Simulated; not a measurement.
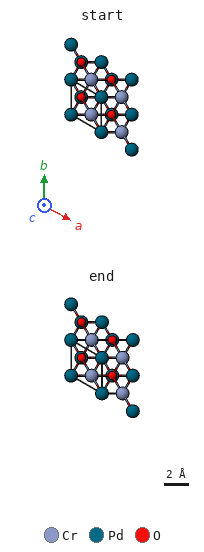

The structure of a crystal of CrPdO$_{2}$ (set up in R-3m) before (top) and after (bottom) a relaxation, at one scale.

Style: ball-and-stick. Shown: the conventional cell (3 times the calculation's cell), repeated 2 × 2 × 1 with one cell outlined, along the c axis. Lengths and directions refer to the drawn axes.

These are results of DFT PBE+U, scalar-relativistic, plane waves, PAW, not measurements. Settings: plane-wave cutoff 420 eV; k-point mesh 18 × 18 × 18; occupations gaussian; smearing width 0.1 eV; U Cr 3.7 eV; collinear spin; cell and atoms relaxed; force threshold 0.005 eV/Å; at most 80 steps.

Describe what moved and what it gained.

Answer. No atom moves by more than 0.005 Å relative to the cell. Cell: a = b 2.944 → 2.998 Å (+1.8 %), c 18.058 → 18.114 Å (+0.3 %). Volume +4.0 %. Near-neighbour distances that change, for instance: Cr–O 1.972 → 2.001 Å, O–Pd 2.010 → 2.015 Å. The space group stays R-3m (No. 166). The energy falls by 10.5 meV per atom in 5 accepted moves (7 points after the start). Largest force component: 0.36 eV/Å at the start, 0.00019 eV/Å at the end. The pressure goes from 6.97 to 0.02 GPa. At 2 points the geometry stayed and the basis and grid were re-selected for the new cell (energy shift of 2.1 meV per atom at most each time). The run took 15 min on 1 thread of Arm Neoverse V1 (shared host), peak memory 1.9 GiB.
